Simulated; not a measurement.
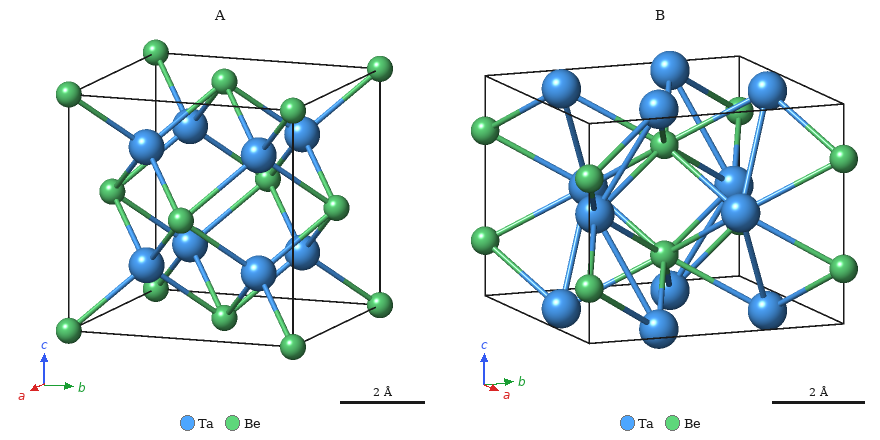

Two structures of Ta2Be, each relaxed to rest (conventional cells in solid outline, small ones repeated, not to one scale). Method: DFT PBE, scalar-relativistic, plane waves, PAW, without spin polarisation.

What are A and B?

A: antifluorite, Fm-3m. B: 12 atoms a cell on a body-centred tetragonal lattice, I4/mcm.

A or B: which is lower in energy?

B is lower, by 512 meV/atom at this level of theory (energies at zero smearing). Volumes: A 16.1, B 14.9 Å³/atom.

One or both may be structure types tried for this composition rather than known phases.

Run times: of two timed runs behind this, the shorter needed 16 s of wall time and the longer 75 s, on one thread of Arm Neoverse V2 (where recorded). Some shared hosts; development build.
